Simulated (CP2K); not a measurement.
System: rocksalt AgBr, space group Fm-3m (No. 225), 2 atoms in the primitive cell. The cell is scaled uniformly. Method: LDA, GTH_POTENTIALS Ag GTH-PADE-q11, Br GTH-PADE-q7; TZVP-MOLOPT-PBE-GTH basis, no spin polarisation, no spin-orbit coupling, 8×8×8 k mesh (CP2K 2026.2).

At a = 5.740 Å the lowest conduction levels at the points plotted lie 0.30 eV (Γ), 1.28 eV (X), 2.71 eV (K) and 3.58 eV (W) above the valence top at L.

> How does each level move from a = 5.623 Å to a = 5.853 Å?

Γ stays within 0.02 eV, X rises by 0.25 eV, K rises by 0.06 eV and W falls by 0.20 eV. Straight lines against ln V have slopes of +0.1 eV at Γ, +2.1 eV at X, +0.5 eV at K and −1.7 eV at W. The lowest is the one at Γ, over the whole range, so among these points the gap stays indirect.

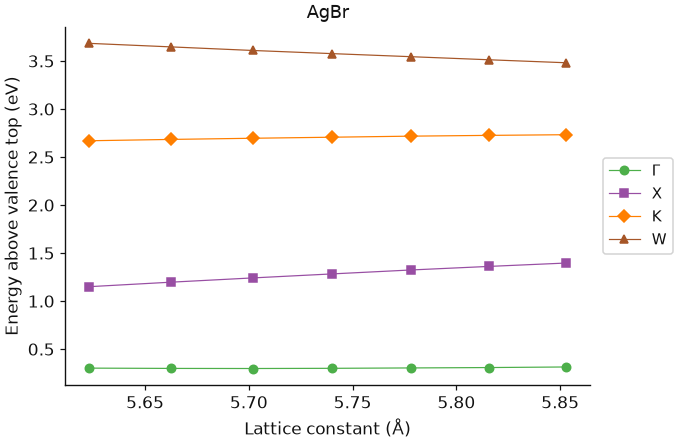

Lowest conduction level at each named k point, counted from the valence-band top at L.

```
       cell  Γ (eV)  X (eV)  K (eV)  W (eV)
a = 5.623 Å    0.30    1.15    2.67    3.68
a = 5.663 Å    0.30    1.20    2.68    3.65
a = 5.702 Å    0.30    1.24    2.69    3.61
a = 5.740 Å    0.30    1.28    2.71    3.58
a = 5.778 Å    0.30    1.32    2.72    3.54
a = 5.816 Å    0.31    1.36    2.73    3.51
a = 5.853 Å    0.31    1.40    2.73    3.48
```

The basis of atomic orbitals isn't converged, which shifts gaps and empty levels. Spin-orbit coupling is left out, which matters for Br. LDA, GGA and most meta-GGA functionals understate gaps.

Cost: 7 timed runs behind this (LDA single point; inputs of 2 atoms) needed 25 to 39 s of wall time each (median 32 s), on one thread of AMD EPYC 9R45 (Zen 5). Launch command: `OMP_NUM_THREADS=1 cp2k.psmp -i agbr_eos.inp -o agbr_eos.out`. The hosts were shared, so the times are rough.
